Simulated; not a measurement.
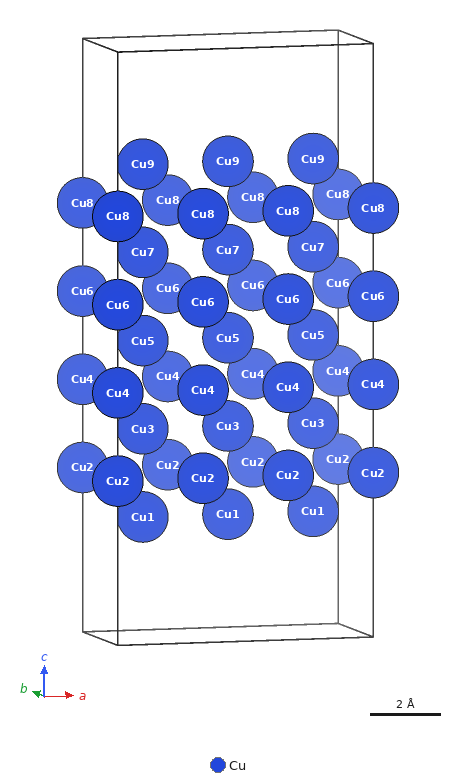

The structure (spheres-only view of the 3 × 1 repeat of the cell, with the vacuum cut short, seen slightly off an axis; atoms are numbered from 1 in the order of the input). An atom can appear more than once, as a periodic image.

## Cu: single-point calculation

Cu (slab, 9 atoms in the cell), computed with DFT PBE, scalar-relativistic, plane waves, PAW, no spin polarisation.

The structure derives from an entry of the Crystallography Open Database. It belongs to a series of runs on one base structure; here: (1 1 0) slab cut from the bulk. Figures and captions count atoms from 1; the log counts them from 0 in places.

### What the program printed
```
Engine: dft, x86_64-unknown-linux-gnu
Pseudopotentials: kind: paw
Pseudopotential: Cu, paw, valence charge 19, recommended cutoff 420 eV (normal), Cu.paw
Functional definition: PBE
  parameter kappa = 0.804
  parameter beta = 0.06672455060314922
  exchange = pbe_x(kappa = kappa, mu = beta*pi^2/3)
  correlation = pbe_c(beta = beta)
Crystal: 9 atoms, lattice volume = 235.387 Å³
Basis set: ecut = 420 eV, 4621 PW (Γ), exchange–correlation on 36×50×360 points (8 copies of the dense FFT grid, shifted against one another)
Bands: 103, of which v1, the nominal top of the filled ones, is band 86 counted from 1 (85 counted from 0)
Symmetry: 4 space group operations
k-points: 42 of 130
Non-local potential: Cu, projectors of the file, l = 0: 3, l = 1: 2, l = 2: 3, l = 3: 1
PAW form: soft (Blöchl's): semilocal exchange-correlation on the pseudo side does not see the compensation charge
PAW one-centre angular grid: Cu, 590 points (default); XC on 64 Gauss nodes
Initial density: superposition of atomic densities (neutral atoms: chi_scale 0, normalization atom), corrected by the library's trained network
Initial wavefunctions: pseudopotential atomic-orbital guess
Functional: x = pbe(κ = 0.804, μ = 0.2195149727645171), c = pbe(β = 0.06672455060314922)
SCF iter   1: F=—  HF=-59624.714021 eV  |F-HF|=—  |Δ(HF+E_count)|=         —  Δρ=2.73e-3  dr2=1.39e-1  ethr=1.77e-3  p=0.000 e·Å  D=2.78e-13 V/Å  ΔV_dip=-0.00 eV  dr2_dipole=3.63e-9  V_vac-E_F(+/−)=4.22/4.22 eV  ⟨swp⟩=6.6  Hψ=17147  notcnv=0  defer=152
efield: sawtooth ramp at fractional position 0.9800 (placed from the atoms, in the widest stretch of the axis that holds none; the zero of the levels goes with the place), width 0.0400; the density the first Hamiltonian is built on has a dipole p = 0.000 e·Å; the dipole correction subtracts the counter field D = 2.78e-13 V/Å, which shifts the + side's vacuum level by -0.00 eV against the − side's; the planar-averaged density in the ramp window peaks in size at 7.5e-6 e/Å³
preconditioner: auto → LDOS  [metal: Δε(μ)=0.034 eV  Ē_g=8.388 eV  σ=0.100 eV  W_gap=0.19  n_scr=64 (ndim 8)  ℏωp=24.1 eV  f_vac=0.504  D(μ)=2.75/eV (n_scr^D=10)  β→1.0]
SCF iter   2: F=—  HF=-59624.715956 eV  |F-HF|=—  |Δ(HF+E_count)|=   1.94e-3  Δρ=3.68e-3  dr2=2.26e-2  ethr=8.11e-5  p=-0.000 e·Å  D=-5.50e-6 V/Å  ΔV_dip=0.00 eV  dr2_dipole=7.32e-9  V_vac-E_F(+/−)=4.32/4.32 eV  ⟨swp⟩=2.5  Hψ=7009  notcnv=0  defer=322
SCF iter   3: F=—  HF=-59624.713424 eV  |F-HF|=—  |Δ(HF+E_count)|=   2.53e-3  Δρ=1.27e-3  dr2=2.29e-3  ethr=1.32e-5  p=-0.000 e·Å  D=-1.68e-6 V/Å  ΔV_dip=0.00 eV  dr2_dipole=1.71e-10  V_vac-E_F(+/−)=4.31/4.31 eV  ⟨swp⟩=2.0  Hψ=6001  notcnv=0  defer=322
SCF iter   4: F=—  HF=-59624.713215 eV  |F-HF|=—  |Δ(HF+E_count)|=   2.09e-4  Δρ=4.04e-4  dr2=3.52e-4  ethr=1.34e-6  p=-0.000 e·Å  D=-1.08e-6 V/Å  ΔV_dip=0.00 eV  dr2_dipole=1.10e-9  V_vac-E_F(+/−)=4.30/4.30 eV  ⟨swp⟩=2.7  Hψ=6442  notcnv=0  defer=322
SCF iter   5: F=—  HF=-59624.713232 eV  |F-HF|=—  |Δ(HF+E_count)|=   1.63e-5  Δρ=2.22e-4  dr2=6.74e-5  ethr=2.06e-7  p=-0.000 e·Å  D=-4.99e-7 V/Å  ΔV_dip=0.00 eV  dr2_dipole=1.19e-10  V_vac-E_F(+/−)=4.30/4.30 eV  ⟨swp⟩=2.6  Hψ=6422  notcnv=0  defer=322
SCF iter   6: F=—  HF=-59624.713082 eV  |F-HF|=—  |Δ(HF+E_count)|=   1.49e-4  Δρ=6.25e-5  dr2=5.71e-6  ethr=3.94e-8  p=-0.000 e·Å  D=-3.40e-7 V/Å  ΔV_dip=0.00 eV  dr2_dipole=5.54e-11  V_vac-E_F(+/−)=4.30/4.30 eV  ⟨swp⟩=2.2  Hψ=6046  notcnv=0  defer=309
SCF iter   7: F=—  HF=-59624.713093 eV  |F-HF|=—  |Δ(HF+E_count)|=   1.10e-5  Δρ=3.67e-5  dr2=1.84e-6  ethr=3.34e-9  p=-0.000 e·Å  D=-1.74e-7 V/Å  ΔV_dip=0.00 eV  dr2_dipole=6.15e-12  V_vac-E_F(+/−)=4.30/4.30 eV  ⟨swp⟩=2.0  Hψ=6074  notcnv=0  defer=309
SCF iter   8: F=—  HF=-59624.713096 eV  |F-HF|=—  |Δ(HF+E_count)|=   2.09e-6  Δρ=9.80e-6  dr2=1.87e-7  ethr=1.08e-9  p=-0.000 e·Å  D=-1.30e-7 V/Å  ΔV_dip=0.00 eV  dr2_dipole=1.08e-12  V_vac-E_F(+/−)=4.31/4.31 eV  ⟨swp⟩=2.0  Hψ=5862  notcnv=0  defer=309
SCF iter   9: F=-59624.713096 eV  HF=-59624.713096 eV  |F-HF|=2.07e-9  |Δ(HF+E_count)|=   6.47e-7  Δρ=6.99e-6  dr2=7.50e-8  ethr=5.85e-11  p=-0.000 e·Å  D=-6.47e-8 V/Å  ΔV_dip=0.00 eV  dr2_dipole=2.43e-13  V_vac-E_F(+/−)=4.31/4.31 eV  ⟨swp⟩=13.8  Hψ=23187  notcnv=0
SCF 1 converged in 9 iterations: F = -59624.713096 eV  dr2 = 7.50e-8
  greatest PAW one-centre occupation: 1.000 electrons in one spin orbital (limit 2), on the Cu atom at site 8 (counted from 0), in its partial waves of l = 0
```

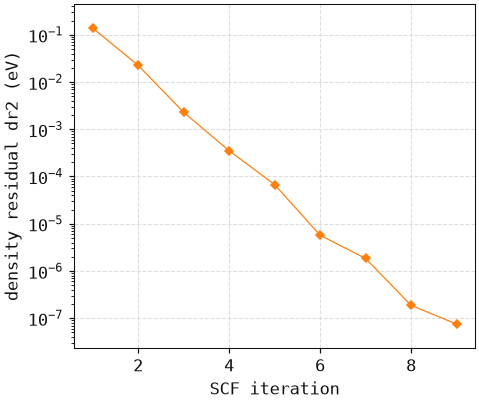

Convergence of the self-consistent field: density residual dr2 against the SCF iteration. The residual falls at every step.

```
SCF converged after 9 iterations
Free energy (F): -59624.713096 eV
Harris-Foulkes:  -59624.713096 eV  (|F-HF|=2.07e-9)
Internal energy: -59624.699071 eV  (E = F + TS)
E sigma→0 (E₀):  -59624.706083 eV
Entropy (-TS):   -0.014025 eV (-1.558 meV/atom)
Fermi energy:    5.242787 eV
Dipole field:    D = -0.000001 V/Å  (p = -0.000001 e·Å, saw-weighted, corrected)
Work function:   Φ+ = 4.3056 eV   Φ− = 4.3056 eV
Levels:          The Fermi level and band energies are counted from a zero that moves with the ramp; work functions are not
--- Per-component energies (eV) ---
  E_band       = -5175.526274
  E_kinetic    = 2695.938401
  E_local      = -391581.463728  (includes V_loc(G=0)·N_el)
  E_nonlocal   = 3521.580586
  E_hartree    = 192655.350357
  E_xc         = -800.308793
  E_vxc        = -1032.261533  (∫ρ·V_xc dr)
  E_paw        = -14978.503528  (= ΣΔE_a)
  E_vpaw       = -4090.043312  (= ΣTr[D̂ρ^β])
  E_aug_tail   = 0.002479  (compensation charges beyond the density's cutoff)
  E_efield     = 0.000000  (sawtooth field / dipole correction)
  E_vefield    = 0.000000  (∫n·V_field dr)
  E_ewald      = 148862.705156
  E_smearing   = -0.014025  (= −TS)
  E_closure    = -0.000000  (closes the sum)
  Σ components = -59624.713096   (vs F -59624.713096, Δ=0.00e0)
--- Forces (eV/Å), atoms counted from 1 ---
  atom   1  Cu     0.00000000     0.00000000     0.43157603
  atom   2  Cu     0.00000000     0.00000000    -0.35584498
  atom   3  Cu     0.00000000     0.00000000    -0.06844258
  atom   4  Cu     0.00000000     0.00000000     0.00199541
  atom   5  Cu     0.00000000     0.00000000    -0.00000010
  atom   6  Cu     0.00000000     0.00000000    -0.00199559
  atom   7  Cu     0.00000000     0.00000000     0.06844269
  atom   8  Cu     0.00000000     0.00000000     0.35584499
  atom   9  Cu     0.00000000     0.00000000    -0.43157607
  max |Σ_I F_I| component: 1.90e-7 eV/Å
--- Stress (GPa, compression-positive) ---
       -1.517578       0.000000       0.000000
        0.000000      -1.540213       0.000000
        0.000000       0.000000      -0.915498
  P = ⅓ Tr σ = -1.3244 GPa (-13.244 kbar)
--- Band table (eV; the first three rows and the last of 42) ---
  k-point 0: bands = ["-107.3644", "-107.3616", "-107.3081", "-107.2803", "-107.2802", "-107.2231", "-107.2231", "-106.7306", "-106.7305", "-64.7561", "-64.7552", "-64.7392", "-64.7312", "-64.7075", "-64.7009", "-64.6790", "-64.6718", "-64.6609", "-64.6603", "-64.6548", "-64.6423", "-64.6330", "-64.6330", "-64.6321", "-64.5936", "-64.5936", "-64.5902", "-64.5895", "-64.5618", "-64.5618", "-64.1382", "-64.1382", "-64.0996", "-64.0996", "-64.0853", "-64.0853", "-3.8324", "-3.0325", "-1.8487", "-0.4739", "0.5280", "0.7389", "0.8926", "0.9549", "1.1361", "1.2776", "1.5115", "1.6716", "1.8058", "1.8425", "1.8850", "2.0693", "2.0771", "2.1727", "2.2611", "2.3032", "2.3109", "2.3699", "2.4473", "2.4861", "2.6167", "2.6371", "2.7266", "2.7675", "2.8033", "2.8382", "2.9546", "2.9720", "2.9762", "3.0981", "3.0989", "3.2268", "3.2278", "3.2580", "3.3537", "3.4120", "3.4254", "3.4841", "3.6648", "3.6852", "3.6907", "3.7088", "3.7174", "3.8695", "3.8774", "4.2875", "5.4308", "7.0667", "7.2119", "8.5062", "8.7282", "9.3641", "10.1885", "10.3160", "10.6086", "12.1348", "12.3400", "12.5131", "12.6447", "12.7740", "13.5230", "14.2714", "14.5779"]
  k-point 1: bands = ["-107.3643", "-107.3616", "-107.3082", "-107.2803", "-107.2802", "-107.2231", "-107.2231", "-106.7306", "-106.7306", "-64.7581", "-64.7531", "-64.7412", "-64.7303", "-64.7070", "-64.7007", "-64.6788", "-64.6704", "-64.6606", "-64.6594", "-64.6572", "-64.6418", "-64.6330", "-64.6330", "-64.6329", "-64.5939", "-64.5936", "-64.5897", "-64.5892", "-64.5619", "-64.5619", "-64.1382", "-64.1382", "-64.0997", "-64.0997", "-64.0852", "-64.0852", "-3.7131", "-2.9184", "-1.7485", "-0.4125", "0.5284", "0.7093", "0.8965", "0.9801", "1.1224", "1.2599", "1.4524", "1.6745", "1.8988", "1.9175", "1.9206", "2.0993", "2.1385", "2.2032", "2.2788", "2.3161", "2.3234", "2.3718", "2.4668", "2.4708", "2.5997", "2.6082", "2.6352", "2.7066", "2.7946", "2.8198", "2.9503", "2.9921", "3.0565", "3.0700", "3.1175", "3.1903", "3.2098", "3.2821", "3.3342", "3.3848", "3.4233", "3.5357", "3.6142", "3.6541", "3.7010", "3.7205", "3.7283", "3.8610", "3.8629", "4.2981", "5.4746", "6.4886", "7.1161", "7.6642", "8.7916", "9.1336", "9.4880", "10.2931", "10.7357", "11.0953", "12.5603", "12.7899", "12.9531", "13.3479", "13.8617", "14.7053", "14.8205"]
  k-point 2: bands = ["-107.3641", "-107.3615", "-107.3083", "-107.2802", "-107.2802", "-107.2232", "-107.2232", "-106.7306", "-106.7306", "-64.7613", "-64.7493", "-64.7447", "-64.7301", "-64.7056", "-64.7003", "-64.6771", "-64.6679", "-64.6617", "-64.6614", "-64.6568", "-64.6418", "-64.6351", "-64.6330", "-64.6330", "-64.5941", "-64.5935", "-64.5889", "-64.5887", "-64.5621", "-64.5621", "-64.1383", "-64.1383", "-64.0999", "-64.0999", "-64.0850", "-64.0850", "-3.3590", "-2.5809", "-1.4573", "-0.2485", "0.4944", "0.6304", "0.8625", "1.0433", "1.0461", "1.2145", "1.4422", "1.7469", "1.9628", "2.0476", "2.0794", "2.1753", "2.2176", "2.2341", "2.3076", "2.3682", "2.3777", "2.4295", "2.4752", "2.4771", "2.5358", "2.5849", "2.6029", "2.6747", "2.7206", "2.7266", "2.9037", "2.9877", "3.0923", "3.1086", "3.1185", "3.1426", "3.1619", "3.2626", "3.3366", "3.4093", "3.4384", "3.5386", "3.5500", "3.5892", "3.6862", "3.7388", "3.7574", "3.8364", "3.8442", "4.3311", "5.1763", "5.5965", "6.2235", "7.0831", "7.6627", "8.4875", "9.6846", "9.7928", "10.9254", "10.9867", "11.2641", "12.7708", "13.1198", "13.4600", "14.6962", "15.4632", "15.8152"]
  k-point 41: bands = ["-107.3593", "-107.3571", "-107.3046", "-107.2760", "-107.2759", "-107.2192", "-107.2192", "-106.7263", "-106.7263", "-64.7673", "-64.7571", "-64.7560", "-64.7498", "-64.7362", "-64.7235", "-64.7017", "-64.6820", "-64.6784", "-64.6746", "-64.6688", "-64.6599", "-64.6582", "-64.6363", "-64.6274", "-64.6072", "-64.6072", "-64.5941", "-64.5940", "-64.5875", "-64.5873", "-64.1904", "-64.1904", "-64.0959", "-64.0959", "-64.0809", "-64.0809", "0.3475", "0.3694", "0.7832", "0.8589", "1.2455", "1.2701", "1.2748", "1.4193", "1.5896", "1.5934", "1.6149", "1.7935", "1.8278", "1.9606", "1.9749", "2.1075", "2.1326", "2.1462", "2.1716", "2.1935", "2.2586", "2.3034", "2.3503", "2.3652", "2.5729", "2.6301", "2.6306", "2.7733", "2.9415", "2.9488", "3.0400", "3.0724", "3.3118", "3.3446", "3.4437", "3.5627", "3.5817", "3.5934", "3.6050", "3.6613", "3.7075", "3.7478", "3.7512", "3.9032", "3.9140", "4.8069", "4.8963", "6.0008", "6.1690", "7.3989", "7.6995", "8.8894", "9.2002", "9.2047", "9.3367", "9.5358", "9.7362", "10.0621", "10.2942", "10.4451", "10.8536", "11.6412", "11.8063", "12.1571", "12.2772", "13.3842", "13.6421"]
```

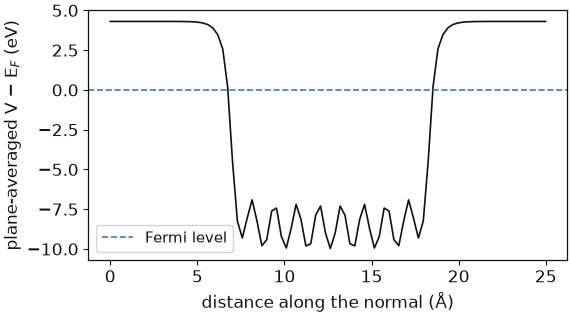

Plane average of the electrostatic potential energy of an electron across the cell, from the Fermi level. The vacuum level lies 4.31 eV above the Fermi level.

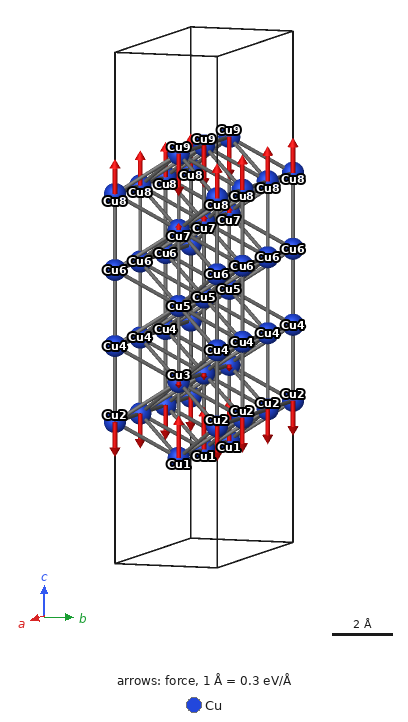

Forces on the atoms as red arrows (ball-and-stick view of the 3 × 1 repeat of the cell, with the vacuum cut short, seen slightly off an axis; atoms are numbered from 1 in the order of the input); the smallest are left out. The largest act on Cu1, Cu9 (0.43 eV/Å); Cu2, Cu8 (0.36 eV/Å). The geometry is not a stationary point of this energy.

This output came from the following input.

### Input
```yaml
crystal:
  lattice:
    - [2.5666196055, 0.0, 0.0]
    - [0.0, 3.6297482556, 0.0]
    - [0.0, 0.0, 25.266478422]
  atoms:
    - { symbol: Cu, position: [0.5, 0.5, 0.2968359846] }
    - { symbol: Cu, position: [0.0, 0.0, 0.3476269885] }
    - { symbol: Cu, position: [0.5, 0.5, 0.3984179923] }
    - { symbol: Cu, position: [0.0, 0.0, 0.4492089962] }
    - { symbol: Cu, position: [0.5, 0.5, 0.5] }
    - { symbol: Cu, position: [0.0, 0.0, 0.5507910038] }
    - { symbol: Cu, position: [0.5, 0.5, 0.6015820077] }
    - { symbol: Cu, position: [0.0, 0.0, 0.6523730115] }
    - { symbol: Cu, position: [0.5, 0.5, 0.7031640154] }
basis:
  ecutwfc: 420
kpoints:
  mp_grid: { grid: [13, 10, 1] }
hamiltonian:
  xc: pbe
scf:
  occupations: { method: gaussian, width: 0.1 }
output:
  forces: true
  stress: true
  eigenvalues: true
efield:
  axis: 3
  dipole_correction: true
  ramp_width: 0.04
```

Launched with:
```bash
dft run input.yaml --threads 1 --pin off --max-ram 2560MiB --backend cpu --events-out ev --progress --plain --runs-dir out
```

### Results in brief

| quantity | value |
| --- | --- |
| outcome | converged |
| electrons treated | 171 |
| free energy | −59624.7131 eV |
| work function, top face | 4.31 eV |
| work function, bottom face | 4.31 eV |
| Fermi energy | 5.243 eV |
| gap on the k-point mesh | none (metallic) |
| work function (upper face) | 4.31 eV |
| largest force (length of the vector) | 0.432 eV/Å |
| hardware | 1 thread of Oxide Virtual Turin-like (Zen 5), 32 GiB of memory available, shared host |
| wall time | 99 s |
| peak memory | 0.94 GiB |
